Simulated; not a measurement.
Read the following structure.

```
CELL_PARAMETERS angstrom
3.57584 0.00000 0.00000
-1.78792 3.09676 0.00000
0.00000 0.00000 6.26622
ATOMIC_POSITIONS crystal
Ca 0.00000 0.00000 0.00000
Zn 0.66667 0.33333 0.63872
Zn 0.33333 0.66667 0.36128
N 0.66667 0.33333 0.26304
N 0.33333 0.66667 0.73696
```

Question: Characterise the structure given above.

Answer: Its composition is CaZn₂N₂. Space group P-3m1 (No. 164), lattice primitive hexagonal. The structure is of the kind named CaAl₂Si₂ type. One cell contains 1 Ca, 2 Zn, 2 N, 5 atoms in all. Ca sits among six N in a distorted octahedral arrangement at 2.64 Å. The Zn atoms are each bonded to four N in a distorted tetrahedral arrangement at 2.15 to 2.35 Å. Each N atom is coordinated by four Zn and three Ca (2.15 to 2.35 Å to Zn, 2.64 Å to Ca). With all bonds counted the structure is a three-dimensional framework. Leaving out the bonds to Ca, what remains is ZnN layers parallel to (001).

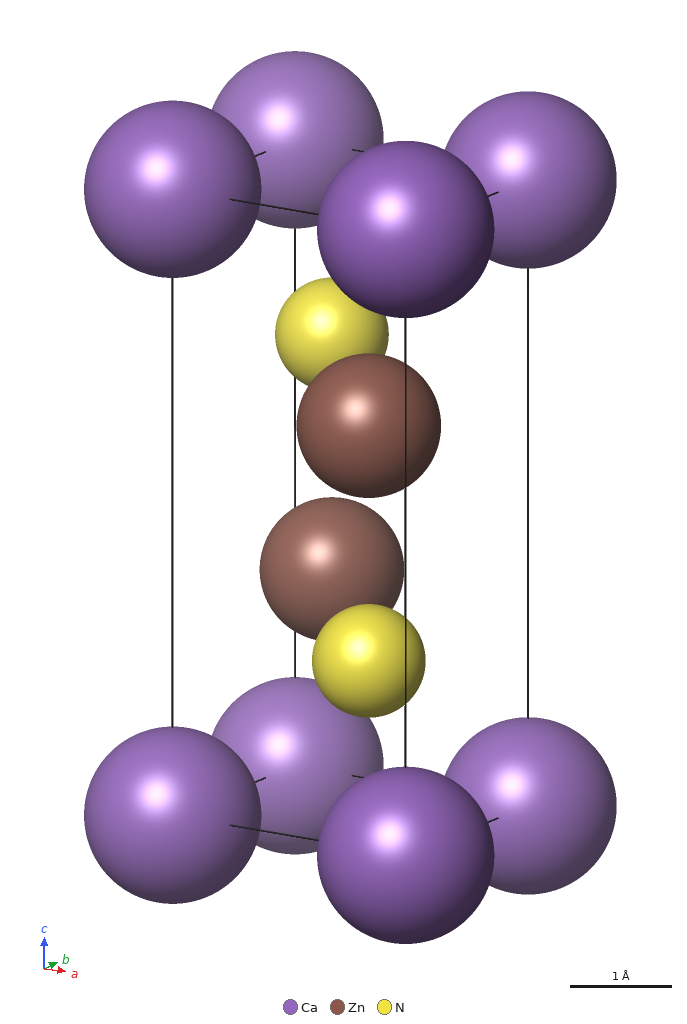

Structure drawing (spheres-only), viewed slightly off an axis. The wireframe shows the conventional unit cell.

It goes back to a structure listed in the Materials Project. It was relaxed at fixed volume with DFT PBE, scalar-relativistic, plane waves, PAW.

At this level of theory the cell isn't at rest (stretched, at -9 GPa), so its distances can differ from those at equilibrium, the more so the softer the solid.

The PBE fixed-volume relaxation behind this (5 atoms in its input) took 20 s of wall time on one thread (processor not recorded). The program was a development build.
